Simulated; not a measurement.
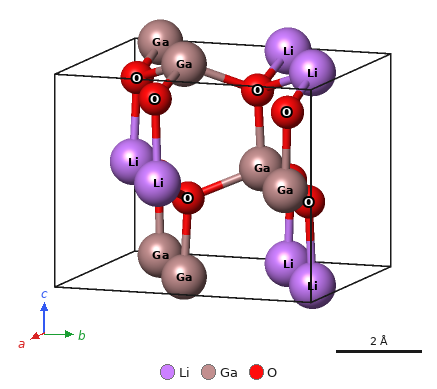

Structure drawing (ball-and-stick), viewed slightly off an axis. Thin lines show the conventional unit cell, with boundary atoms drawn in all their periodic places.

Cell parameters: a = 5.46 Å, b = 6.42 Å, c = 5.08 Å, α = 90.00°, β = 90.00°, γ = 90.00°.

The composition is LiGaO2.

**Give the space group.**

Pna2_1 (No. 33), with Li on 4a, Ga on 4a, O on 4a and O on 4a.

**What are the neighbours of Ga?**

Four O in a tetrahedral arrangement at about 1.9 Å.

**Give the coordination environment of O.**

Two Li and two Ga in a distorted tetrahedral arrangement (about 2.0 Å to Li, 1.9 Å to Ga).

**How do the bonded atoms link up through the crystal?**

The bonds build a three-dimensional framework.

Its origin is a structure listed in the Materials Project. The geometry comes from a coarse first relaxation with DFT PBE, scalar-relativistic, plane waves, PAW.

Timing: the PBE cell relaxation behind this (16 atoms in its input) needed 2.9 min on one thread of Arm Neoverse V1, with a peak memory of 0.54 GiB. The host was shared, so the time is rough. The program was a development build.
